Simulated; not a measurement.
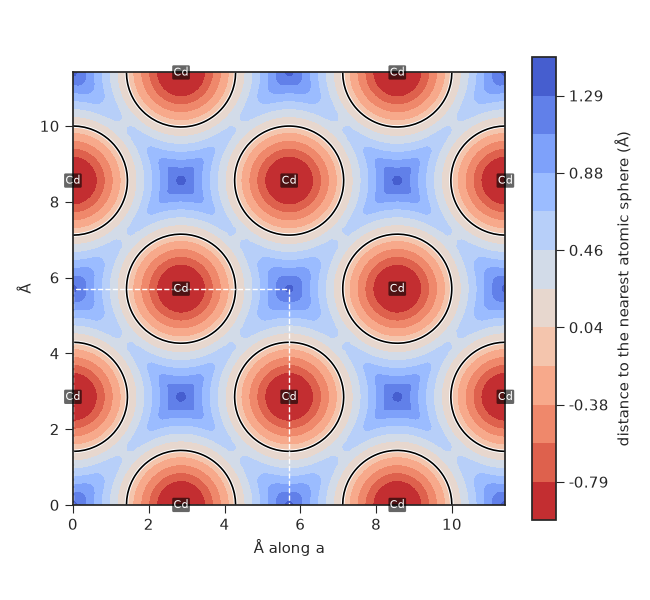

Map of the distance to the nearest atomic sphere in ZnCd$_{3}$S$_{4}$ (P-43m, No. 215), computed on the section y = 0.500 (parallel to a and c; the dashed line is one cell). The black line marks the spheres' surfaces; positive values are empty space; unlabelled circles belong to atoms above or below the section.

The atoms' radii are covalent radii (Cordero): Zn 1.22 Å, Cd 1.44 Å, S 1.05 Å.

Source of the atomic positions: the end point of a relaxation with DFT, PBEsol, plane waves, PAW.

```yaml
crystal:
  lattice:
    - [5.70519, 0.00000, 0.00000]
    - [0.00000, 5.70519, 0.00000]
    - [0.00000, 0.00000, 5.70519]
  atoms:
    - { symbol: Zn, position: [0.00000, 0.00000, 0.00000] }
    - { symbol: Cd, position: [0.00000, 0.50000, 0.50000] }
    - { symbol: Cd, position: [0.50000, 0.50000, 0.00000] }
    - { symbol: Cd, position: [0.50000, 0.00000, 0.50000] }
    - { symbol: S, position: [0.76306, 0.76306, 0.23694] }
    - { symbol: S, position: [0.76306, 0.23694, 0.76306] }
    - { symbol: S, position: [0.23694, 0.76306, 0.76306] }
    - { symbol: S, position: [0.23694, 0.23694, 0.23694] }
```

### Where is the largest hole in this section, and how large is it?

At 0.500, 0.500, 0.500 (fractional), where the distance reaches 1.41 Å; it is enclosed by 6 Cd + 4 S. It is the largest hole of the crystal.

### How much of the crystal lies outside the spheres?

About 65 % of the cell's volume, and 60 % of this section's area.

### What can pass through?

The largest sphere that fits anywhere has a diameter of 2.83 Å; the largest that can travel through the crystal, about 1.9 Å.

Timing: a run of the PBEsol relaxation behind this (8 atoms in its input) took 11 s of wall time on 2 threads of AMD EPYC 7R13 (Zen 3), with a peak memory of 0.69 GiB. The command was `dft run input.yaml --threads 2 --pin off --max-ram 20275MiB --backend cpu --events-out ev --progress --plain --runs-dir out`. The host was shared, so the time is rough. The program was a development build.
